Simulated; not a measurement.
# CsHgBr$_{3}$: what the fields show

The calculation's input:

```
crystal:
  lattice:
    - [5.5201116976, 0.0, 0.0]
    - [0.0, 5.5201116976, 0.0]
    - [0.0, 0.0, 5.5892860296]
  atoms:
    - { symbol: Cs, position: [0.0, 0.0, 0.0] }
    - { symbol: Hg, position: [0.5, 0.5, 0.5] }
    - { symbol: Br, position: [0.0, 0.5, 0.5] }
    - { symbol: Br, position: [0.5, 0.0, 0.5] }
    - { symbol: Br, position: [0.5, 0.5, 0.0] }
basis:
  ecutwfc: 420
kpoints:
  mp_grid: { grid: [6, 6, 6] }
hamiltonian:
  xc: pbesol
scf:
  occupations: { method: gaussian, width: 0.1 }
output:
  forces: true
  stress: true
  eigenvalues: true
  write_density: true
  write_potential: true
  elf: true
  volumetric_format: npy
relax:
  adjacent_minimum: "off"
  f_tol: 0.008
  max_steps: 40
  cell: { stress_tol: 0.015, fix: [c, angles] }
```

Command:

```sh
dft run input.yaml --threads 1 --pin off --max-ram 2560MiB --backend cpu --events-out ev --progress --plain --runs-dir out
```

Below, planes, directions and counts refer to the conventional cell (a = 5.52 Å, b = 5.52 Å, c = 5.59 Å, α = 90.00°, β = 90.00°, γ = 90.00°).

Space group P4/mmm; changed on purpose from its base cell (uniaxial strain along c, a, b and atoms relaxed: +1.0 %).

Theory: DFT PBEsol, scalar-relativistic, plane waves, PAW.

Core electrons are frozen (PAW), and the valence fields are smoothed inside the atomic spheres.

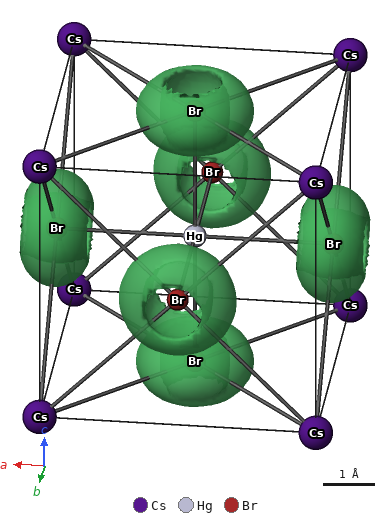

Figure 1. Isosurface of the ELF at 0.85 (green), seen at an oblique angle. Core shells and regions of very low density are left out. Sticks mark near contacts.

What do the ELF domains correspond to?

The ELF exceeds this value in three regions wrapped around Br (the valence shell of each), counted in one cell of 5 atoms. Regions shared between cells count once.


Hg–Br (2.76 Å): the ELF is about 0.25 at the midpoint. Cs–Br (3.90 Å): the ELF is about 0.05 at the midpoint: no localised pair shows between them.

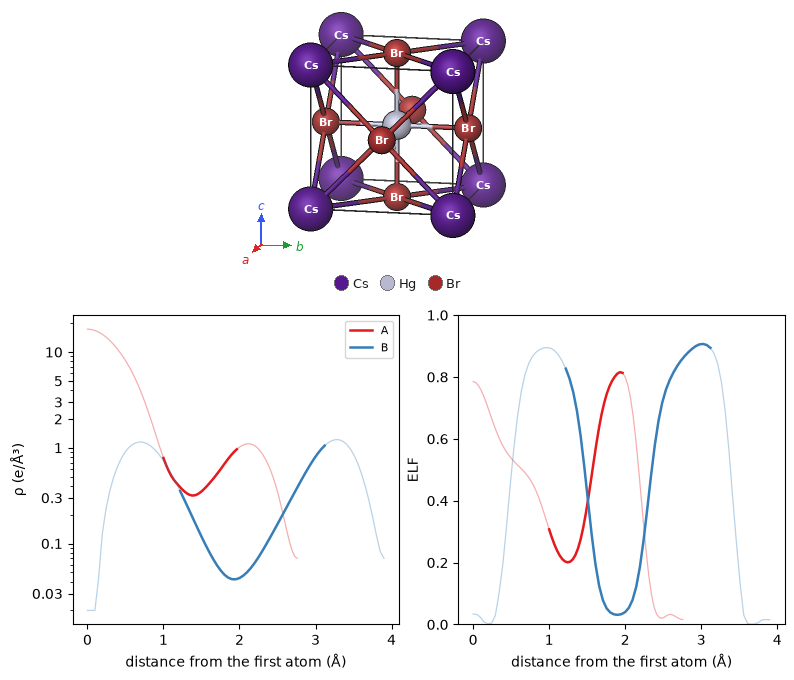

Figure 2. Valence pseudo-density and electron localisation function along straight lines between neighbouring atoms. Thin, pale parts lie inside the atomic spheres. The structure is drawn too.

Which curve belongs to which contact (Cs–Br and Hg–Br)? The first atom named is at distance zero.

Curve A: Hg–Br (2.76 Å): ρ is about 0.32 e/Å³ halfway; the ELF is about 0.25 at the midpoint. Curve B: Cs–Br (3.90 Å): the density is about 0.04 e/Å³ at the midpoint; the ELF is about 0.05 at the midpoint (no shared electron pair shows on this line).

Does the calculation make it a metal, or give it a gap?

It has no gap at the Fermi level in this calculation.

Run time: the PBEsol cell relaxation behind this (5 atoms in its input) took 26 s of wall time on one thread of Intel Xeon 6975P-C (Granite Rapids), with a peak memory of 0.57 GiB. The host was shared, and the program was a development build.
